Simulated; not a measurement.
Run report: GdSi15C16 (charge −1), geometry relaxation (part 1 of 3)

- system: GdSi15C16 (defect cell, 32 atoms in the cell, total charge −1)
- method: DFT PBEsol, scalar-relativistic, plane waves, PAW, spin-polarised

The structure derives from a Materials Project entry. It belongs to a series of runs on one base structure; here: Gd_Si, charge -1, atoms relaxed at the host's cell. Figures and captions count atoms from 1; the log counts them from 0 in places.

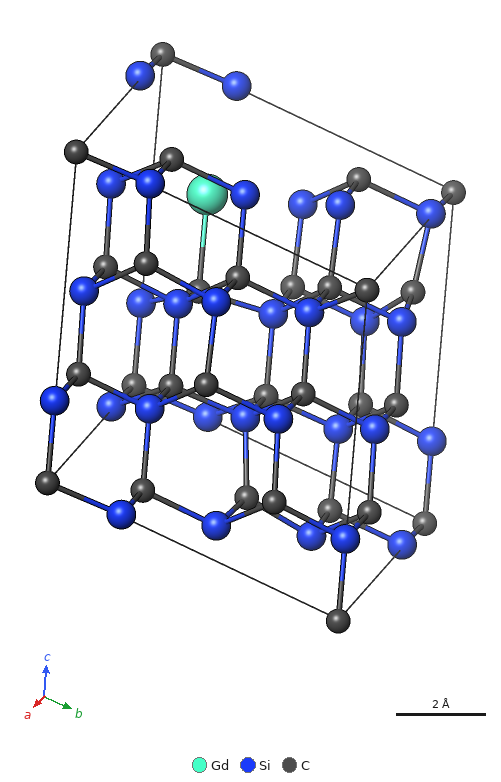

*The structure as given in the input (ball-and-stick view of the cell of the calculation, seen slightly off an axis). An atom can appear more than once, as a periodic image.*

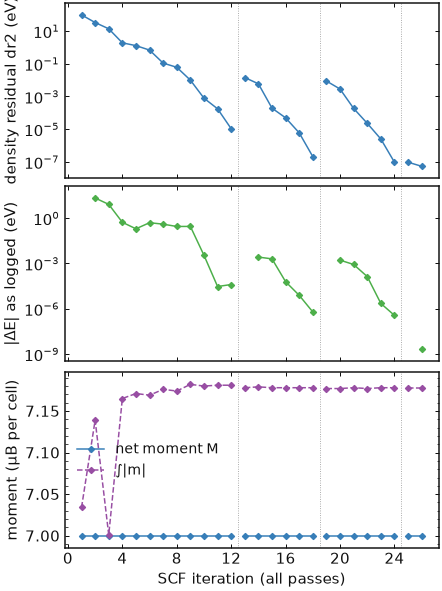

*Convergence of the self-consistent field: density residual dr2, size of the energy change and magnetic moment against the SCF iteration. The dotted lines part the SCF passes of the relaxation: geometry steps, rejected trials and re-solves on a re-selected basis.*

The passes take 12, 6, 6 and 2 iterations. The net moment stays at 7.0 μB per cell.

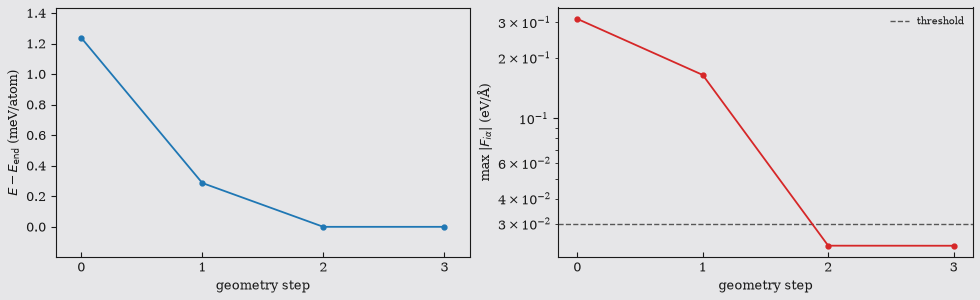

*Progress of the relaxation, step by step (the first geometry is step 0 here and step 1 in the log).*

The largest moves, 0.013 Å, are those of 12 atoms (Si2, Si3, Si5, Si6 and others). Largest moves by element: Si 0.013 Å, C 0.010 Å. Gd stays in place. The cell stays as it was. Distances before and after: Si10–C27 1.830 → 1.819 Å, Gd1–C17 2.208 → 2.198 Å, Si10–C20 1.892 → 1.899 Å. After 3 geometry steps the energy has fallen by 1.2 meV per atom. Largest force component: 0.31 eV/Å at the start, 0.023 eV/Å at the end. (Atoms are counted from 1 in the order of the input.)

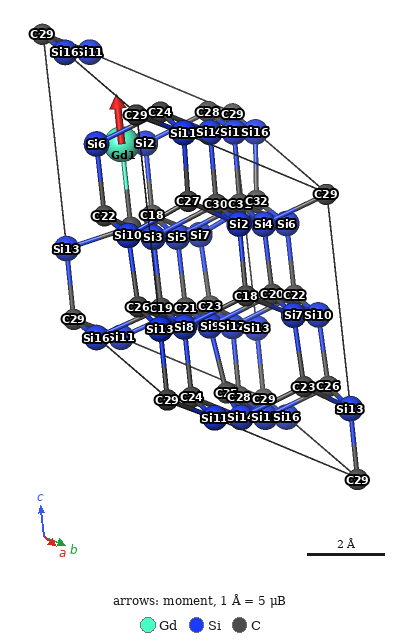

*Magnetic moments of the sites as red arrows (ball-and-stick view of the cell of the calculation, seen slightly off an axis; atoms are numbered from 1 in the order of the input); small moments hardly show. The run is collinear, so the axis drawn is arbitrary.*

Site moments: Gd1 (6.70 μB). They are counted near the atoms and needn't add up to the moment of the cell.

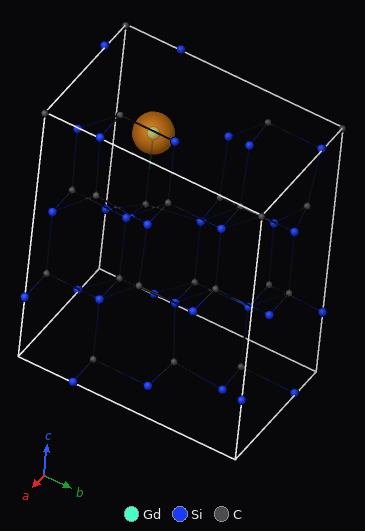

*Isosurface of the magnetisation density (up minus down) at +1.5 e/Å³ (orange), seen at an oblique angle. Sticks mark near contacts. The outline is the calculation cell.*

The spin density sits on Gd: +6.7 μB in one cell of 32 atoms: a single local moment. The cell of the calculation (32 atoms) carries 7.0 μB net. Core electrons are frozen (PAW), so the fields are smoothed inside the atomic spheres.

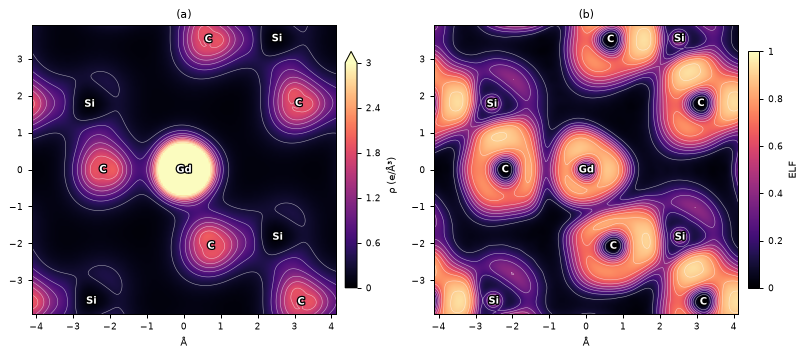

*(a) valence electron density; (b) ELF on the (001) plane of the calculation cell.*

The section cuts through Gd, Si and C sites. Si–C (1.82 Å): the density is about 0.96 e/Å³ at the midpoint; the ELF peaks at about 0.90 between the atoms (localised, shared-pair bonding). Gd–C (2.20 Å): ρ is about 0.75 e/Å³ halfway; the ELF peaks at about 0.85 in the valence shell of C, 0.6 Å from its nucleus, and drops to about 0.30 between the two atoms. Away from the nuclei the density in this plane falls to 0.05 e/Å³ at its lowest. The strong features right at Gd lie inside the PAW spheres (semicore, d or f shells) and say nothing about bonding.

These pictures come from the run below.

**Input**
```yaml
crystal:
  lattice:
    - [-4.3567947893, 4.3567947893, -4.3567947893]
    - [4.3567947893, 4.3567947893, 4.3567947893]
    - [4.3567947893, -4.3567947893, -4.3567947893]
  atoms:
    - { symbol: Gd, position: [0.25, 0.25, 0.75], spin: 7.0 }
    - { symbol: Si, position: [-0.0057565916, 0.5023136083, 0.75] }
    - { symbol: Si, position: [0.5023136083, 0.25, 0.4942434084] }
    - { symbol: Si, position: [0.75, 0.75, 0.75] }
    - { symbol: Si, position: [0.25, 0.5023136083, 0.4942434084] }
    - { symbol: Si, position: [0.5023136083, -0.0057565916, 0.75] }
    - { symbol: Si, position: [-0.0023136083, 0.7419298, 0.4976863917] }
    - { symbol: Si, position: [0.75, 0.25, 0.25] }
    - { symbol: Si, position: [0.5057565916, 0.5057565916, 0.2580702] }
    - { symbol: Si, position: [0.7419298, -0.0023136083, 0.4976863917] }
    - { symbol: Si, position: [-0.0057565916, 0.25, 0.0023136083] }
    - { symbol: Si, position: [0.25, 0.75, 0.25] }
    - { symbol: Si, position: [-0.0023136083, -0.0023136083, 0.2419298] }
    - { symbol: Si, position: [0.7580702, 0.5057565916, 0.0057565916] }
    - { symbol: Si, position: [0.5057565916, 0.7580702, 0.0057565916] }
    - { symbol: Si, position: [0.25, -0.0057565916, 0.0023136083] }
    - { symbol: C, position: [0.25, 0.25, 0.4573446099] }
    - { symbol: C, position: [-0.002250928, 0.4936628476, 0.497749072] }
    - { symbol: C, position: [0.502250928, 0.25, 0.2459137757] }
    - { symbol: C, position: [0.7540862243, 0.7540862243, 0.5063371524] }
    - { symbol: C, position: [0.25, 0.502250928, 0.2459137757] }
    - { symbol: C, position: [0.4936628476, -0.002250928, 0.497749072] }
    - { symbol: C, position: [0.0063371524, 0.7540862243, 0.2540862243] }
    - { symbol: C, position: [0.7459137757, 0.25, 0.002250928] }
    - { symbol: C, position: [0.5426553901, 0.5426553901, 0.0426553901] }
    - { symbol: C, position: [0.7540862243, 0.0063371524, 0.2540862243] }
    - { symbol: C, position: [-0.0426553901, 0.25, 0.75] }
    - { symbol: C, position: [0.25, 0.7459137757, 0.002250928] }
    - { symbol: C, position: [-0.002250928, -0.002250928, -0.0063371524] }
    - { symbol: C, position: [0.7459137757, 0.502250928, 0.75] }
    - { symbol: C, position: [0.502250928, 0.7459137757, 0.75] }
    - { symbol: C, position: [0.25, -0.0426553901, 0.75] }
  host:
    lattice:
      - [0.0, 2.1783973946, 2.1783973946]
      - [2.1783973946, 0.0, 2.1783973946]
      - [2.1783973946, 2.1783973946, 0.0]
    atoms:
      - { symbol: Si, position: [0.25, 0.25, 0.25] }
      - { symbol: C, position: [0.0, 0.0, 0.0] }
total_charge: -1
basis:
  ecutwfc: 420
  xc_grid: 2
kpoints:
  mp_grid: { grid: [2, 2, 2], shift: [0.5, 0.5, 0.5] }
hamiltonian:
  xc: pbesol
scf:
  occupations: { method: gaussian, width: 0.02 }
  lower_state_search: "off"
output:
  forces: true
  stress: false
  eigenvalues: true
  populations: true
  hubbard: { sites: [{ species: Gd, l: f }] }
  charged_corrections:
    defect_position: [0.25, 0.25, 0.75]
    epsilon: [[10.4361, 0.0, 0.0], [0.0, 10.4361, 0.0], [0.0, 0.0, 10.4361]]
  write_density: true
  write_potential: true
  elf: true
  volumetric_format: npy
magnetization:
  spin_polarized: true
relax:
  adjacent_minimum: "off"
  f_tol: 0.03
  max_steps: 40
```

Launched with:
```bash
dft run input.yaml --threads 8 --pin off --max-ram 16384MiB --backend cpu --events-out ev --progress --plain --runs-dir out
```

**Output**
```
Gd: projections on atomic orbitals take those of the free atom [Kr 4d10] 4f7 5s2 5p6 5d1 6s2, of charge +0.00 (hamiltonian.pseudopotentials.projection_atoms); the dataset's partial waves leave at most 2.5e-4 of an orbital's norm unspanned inside its sphere
Engine: dft, aarch64-unknown-linux-gnu
Pseudopotentials: kind: paw
Pseudopotential: Gd, paw, valence charge 18, recommended cutoff 420 eV (normal), Gd.paw
Pseudopotential: Si, paw, valence charge 4, recommended cutoff 420 eV (normal), Si.paw
Pseudopotential: C, paw, valence charge 4, recommended cutoff 420 eV (normal), C.paw
Functional definition: PBEsol
  exchange = pbesol_x
  correlation = pbesol_c
Crystal: 32 atoms, lattice volume = 330.797 Å³
Basis set: ecut = 420 eV, 6531 PW (Γ), exchange–correlation on 108×108×108 points (8 copies of the dense FFT grid, shifted against one another)
Bands: 107, of which v1, the nominal top of the filled ones, is band 72 counted from 1 (71 counted from 0)
Symmetry: 24 space group operations
Space group: I-43m (ITA 217), of the structure as read, at distance tolerance 6.9e-5 Å
Magnetic group: BNS 217.78 (UNI 1580), of the structure as read, at distance tolerance 6.9e-5 Å
k-points: 2 of 8 (time reversal used)
Non-local potential: Gd, projectors of the file, l = 0: 3, l = 1: 2, l = 2: 2, l = 3: 3
Non-local potential: Si, projectors of the file, l = 0: 2, l = 1: 2, l = 2: 2
Non-local potential: C, projectors of the file, l = 0: 2, l = 1: 2, l = 2: 1
PAW form: soft (Blöchl's): semilocal exchange-correlation on the pseudo side does not see the compensation charge
PAW frozen core: Gd, regenerated for the run's functional, and the local potential with it (the file was generated under x = pbe(κ = 0.804, μ = 0.2195149727645171), c = pbe(β = 0.06672455060314922))
PAW frozen core: Si, regenerated for the run's functional, and the local potential with it (the file was generated under x = pbe(κ = 0.804, μ = 0.2195149727645171), c = pbe(β = 0.06672455060314922))
PAW frozen core: C, regenerated for the run's functional, and the local potential with it (the file was generated under x = pbe(κ = 0.804, μ = 0.2195149727645171), c = pbe(β = 0.06672455060314922))
PAW one-centre angular grid: Gd, 590 points (default); XC on 64 Gauss nodes
PAW one-centre angular grid: Si, 110 points (default); XC on 64 Gauss nodes
PAW one-centre angular grid: C, 110 points (default); XC on 64 Gauss nodes
Initial density: superposition of atomic densities (chi_scale 0.1, normalization cell, long waves kept (reshape's long-wave potential 0.09 eV rms))
Starting moments: Σ|m| = 7 μB on 1 of 32 sites
Initial wavefunctions: pseudopotential atomic-orbital guess
Functional: x = pbesol(κ = 0.804, μ = 0.12345679012345678), c = pbesol(β = 0.046)
SCF iter   1: F=—  HF=-22517.258153 eV  |F-HF|=—  |Δ(HF+E_count)|=         —  Δρ=1.06e-1 (↑1.06e-1 ↓9.69e-2)  dr2=9.71e1  dr2_m=1.51e1  M=7.000 μB ∫|m|=7.034 μB  β_m=1.00  ethr=3.10e-3  ⟨swp⟩=6.2  Hψ=1953  notcnv=0  defer=43
preconditioner: auto → Resta (q_TF=auto, 2.372 Å⁻¹)  ε∞=4.9  [insulator: Δε(μ)=0.646 eV  Ē_g=12.330 eV  σ=0.020 eV  W_gap=1.00  n_scr=78 (ndim 8)  ℏωp=24.2 eV  f_vac=0.000  D(μ)=0.00/eV (n_scr^D=0)  ε∞_Penn≈4.9]
spin=Collinear: Resta preconditioning applied to the charge; magnetization (m = ρ↑ − ρ↓) channel mixes plain (no charge-response kernel on spin).
SCF iter   2: F=—  HF=-22496.166878 eV  |F-HF|=—  |Δ(HF+E_count)|=    2.11e1  Δρ=5.05e-2 (↑4.37e-2 ↓5.05e-2)  dr2=3.31e1  dr2_m=9.55e-1  M=7.000 μB ∫|m|=7.139 μB  β_m=1.00  ethr=3.10e-3  ⟨swp⟩=3.8  Hψ=845  notcnv=0  defer=118
SCF iter   3: F=—  HF=-22488.185625 eV  |F-HF|=—  |Δ(HF+E_count)|=    7.98e0  Δρ=4.43e-2 (↑1.60e-2 ↓4.43e-2)  dr2=1.37e1  dr2_m=9.65e-1  M=7.000 μB ∫|m|=7.001 μB  β_m=0.19  ethr=3.10e-3  ⟨swp⟩=3.2  Hψ=798  notcnv=0  defer=115
Mixer restart at iter 3: flushing history
SCF iter   4: F=—  HF=-22488.707047 eV  |F-HF|=—  |Δ(HF+E_count)|=   5.21e-1  Δρ=1.82e-2 (↑1.28e-2 ↓1.82e-2)  dr2=1.90e0  dr2_m=7.58e-2  M=7.000 μB ∫|m|=7.165 μB  β_m=0.44  ethr=3.10e-3  ⟨swp⟩=3.2  Hψ=846  notcnv=0  defer=110
Mixer restart at iter 4: flushing history
SCF iter   5: F=—  HF=-22488.899825 eV  |F-HF|=—  |Δ(HF+E_count)|=   1.93e-1  Δρ=1.43e-2 (↑1.11e-2 ↓1.43e-2)  dr2=1.28e0  dr2_m=3.87e-2  M=7.000 μB ∫|m|=7.171 μB  β_m=0.86  ethr=1.33e-3  ⟨swp⟩=2.8  Hψ=603  notcnv=0  defer=110
Mixer restart at iter 5: flushing history
SCF iter   6: F=—  HF=-22489.389096 eV  |F-HF|=—  |Δ(HF+E_count)|=   4.89e-1  Δρ=9.08e-3 (↑8.54e-3 ↓9.08e-3)  dr2=6.83e-1  dr2_m=3.67e-3  M=7.000 μB ∫|m|=7.169 μB  β_m=1.00  ethr=8.94e-4  ⟨swp⟩=2.8  Hψ=537  notcnv=0  defer=110
SCF iter   7: F=—  HF=-22489.779864 eV  |F-HF|=—  |Δ(HF+E_count)|=   3.91e-1  Δρ=3.43e-3 (↑3.26e-3 ↓3.43e-3)  dr2=1.09e-1  dr2_m=2.27e-4  M=7.000 μB ∫|m|=7.176 μB  β_m=0.30  ethr=4.78e-4  ⟨swp⟩=3.0  Hψ=609  notcnv=0  defer=106
Mixer restart at iter 7: flushing history
spin-set hold released at iteration 7 (site moments contracting): the magnetisation degrees of freedom join the quasi-Newton model from the next iteration; the mixer history was flushed
SCF iter   8: F=—  HF=-22490.054555 eV  |F-HF|=—  |Δ(HF+E_count)|=   2.75e-1  Δρ=2.53e-3 (↑2.43e-3 ↓2.53e-3)  dr2=6.07e-2  dr2_m=1.67e-4  M=7.000 μB ∫|m|=7.174 μB  β_m=0.65  ethr=7.60e-5  ⟨swp⟩=2.0  Hψ=686  notcnv=0  defer=106
SCF iter   9: F=—  HF=-22490.332621 eV  |F-HF|=—  |Δ(HF+E_count)|=   2.78e-1  Δρ=1.10e-3 (↑1.10e-3 ↓6.83e-4)  dr2=9.95e-3  dr2_m=2.58e-4  M=7.000 μB ∫|m|=7.182 μB  β_m=0.55  ethr=4.25e-5  ⟨swp⟩=4.0  Hψ=692  notcnv=0  defer=108
SCF iter  10: F=—  HF=-22490.329212 eV  |F-HF|=—  |Δ(HF+E_count)|=   3.41e-3  Δρ=2.88e-4 (↑2.70e-4 ↓2.88e-4)  dr2=7.81e-4  dr2_m=3.22e-5  M=7.000 μB ∫|m|=7.180 μB  β_m=0.69  ethr=6.96e-6  ⟨swp⟩=2.5  Hψ=753  notcnv=0  defer=106
SCF iter  11: F=—  HF=-22490.329242 eV  |F-HF|=—  |Δ(HF+E_count)|=   2.92e-5  Δρ=1.37e-4 (↑1.37e-4 ↓1.22e-4)  dr2=1.75e-4  dr2_m=5.90e-6  M=7.000 μB ∫|m|=7.181 μB  β_m=0.85  ethr=5.46e-7  ⟨swp⟩=2.2  Hψ=470  notcnv=0  defer=106
SCF iter  12: F=-22490.329283 eV  HF=-22490.329281 eV  |F-HF|=1.78e-6  |Δ(HF+E_count)|=   3.97e-5  Δρ=3.01e-5 (↑2.90e-5 ↓3.01e-5)  dr2=1.06e-5  dr2_m=1.78e-7  M=7.000 μB ∫|m|=7.181 μB  ethr=1.57e-8  ⟨swp⟩=18.0  Hψ=4168  notcnv=0
SCF 1 converged in 12 iterations: F = -22490.329283 eV  dr2 = 1.06e-5
  greatest PAW one-centre occupation: 1.000 electrons in one spin orbital (limit 2), on the Gd atom at site 0 (counted from 0), in its partial waves of l = 0
relax step   1: F+E_penalty+E_count = -22490.32928299 eV  Δ(F+E_penalty+E_count) = +0.000e0 eV  max|allowed force component| = 3.121e-1 eV/Å  Δτ_max = 0.0000 Å  (12 SCF iters, dr2 threshold 2.25e-5 eV, accepted)
Initial density: handed on by an earlier stage of this run
Starting moments: Σ|m| = 7 μB on 1 of 32 sites; this step starts from the density that it was given
Initial wavefunctions: those handed on with the density
iter 1 solved again at ethr=1.00e-5 eV; its pass at ethr=3.10e-3 eV (dr2=1.44e-2 eV) is discarded
```

Run time: the PBEsol relaxation behind this (32 atoms in its input) took 27 s of wall time on 8 threads of Arm Neoverse N1, with a peak memory of 1 GiB. The machine was shared with other jobs. The program was a development build.
